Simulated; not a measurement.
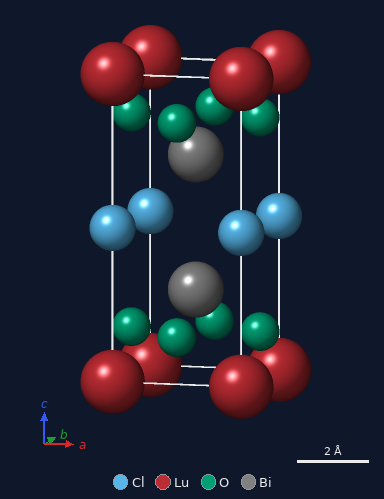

Spheres-only model, viewed slightly off an axis. The frame is the simulation cell; atoms at its boundary are shown with their periodic copies.

```yaml
crystal:
  lattice:
    - [3.79311, 0.00000, 0.00000]
    - [0.00000, 3.79311, 0.00000]
    - [0.00000, 0.00000, 8.78631]
  atoms:
    - { symbol: Cl, position: [0.00000, 0.00000, 0.50000] }
    - { symbol: Lu, position: [0.00000, 0.00000, 0.00000] }
    - { symbol: O, position: [0.50000, 0.00000, 0.84800] }
    - { symbol: O, position: [0.00000, 0.50000, 0.84800] }
    - { symbol: O, position: [0.50000, 0.00000, 0.15200] }
    - { symbol: O, position: [0.00000, 0.50000, 0.15200] }
    - { symbol: Bi, position: [0.50000, 0.50000, 0.71930] }
    - { symbol: Bi, position: [0.50000, 0.50000, 0.28070] }
```

Electronic-structure method: DFT, PAW plane waves, r2SCAN. Parameters: a basis cut at 500 eV, a 7×7×3 sampling of the Brillouin zone, Fermi-Dirac smearing of 0.1 eV, no spin polarisation.

### Give the Bader charge of each element.

Lu +2.26 e; Bi +1.89 e; Cl -0.77 e; O -1.31 e.

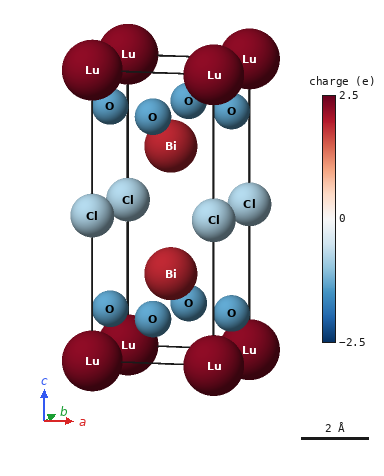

The atoms coloured by those charges.

Note that this is a structure as deposited in the Crystallography Open Database, scaled to 97.7 % of the listed volume, and that it hasn't been relaxed. It was run through an electronic-structure code as a DFT input.

Time and hardware: the run behind this (8 atoms in its input) took 77 s on one thread (processor not recorded). The program was a development build.
